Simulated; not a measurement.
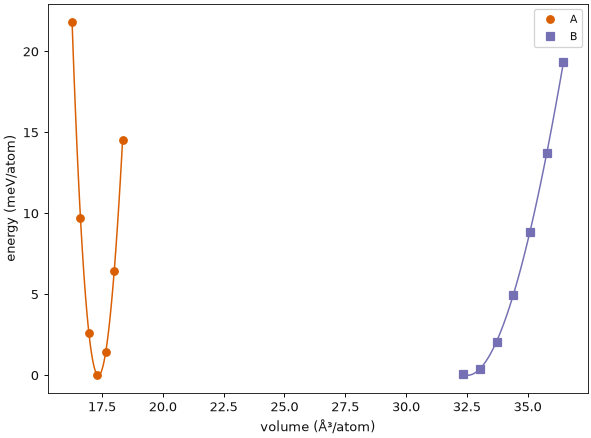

The figure compares two calculations of the energy against volume, each curve from its own zero. The first is for RbAu, space group Pm-3m (No. 221).

The cell holds 2 atoms.

How it was computed, with an electronic-structure code: all-electron LAPW DFT, no spin polarisation; energies at scaled volumes of the given cell, shape and fractions fixed, counted from the fit's minimum, third-order Birch-Murnaghan fit. Level: PBEsol.

```json
{"setting": "k mesh", "value": "7×7×7"}
{"setting": "occupations", "value": "Fermi–Dirac"}
{"setting": "smearing width", "value": "0.05 eV"}
{"setting": "potentials", "value": "all electron LAPW, scalar relativistic"}
{"setting": "program settings", "value": "basis error eV/atom 0.0005"}
```

In the second, Rb is replaced by Mg on all its sites, which gives MgAu in the same structure. The second calculation uses k mesh 8×8×8.

**Which of A and B is the second calculation, and what did the change do?**

A. The equilibrium volume falls from 32.52 to 17.35 Å³/atom (−47 %) and the bulk modulus rises from 16.3 to 91.2 GPa (+460 %).

For both, limits of the calculation: spin-orbit coupling left out, heavy elements.

V0 and the bulk modulus come from third-order Birch–Murnaghan fits.

Run times: of two timed runs behind this (PBEsol equation of state; inputs of 2 atoms), the shorter took 49 s of wall time and the longer 77 s, on one thread of AMD EPYC 7R43 (Zen 3) or Arm Neoverse V2. The hosts were shared, and the program was a development build.
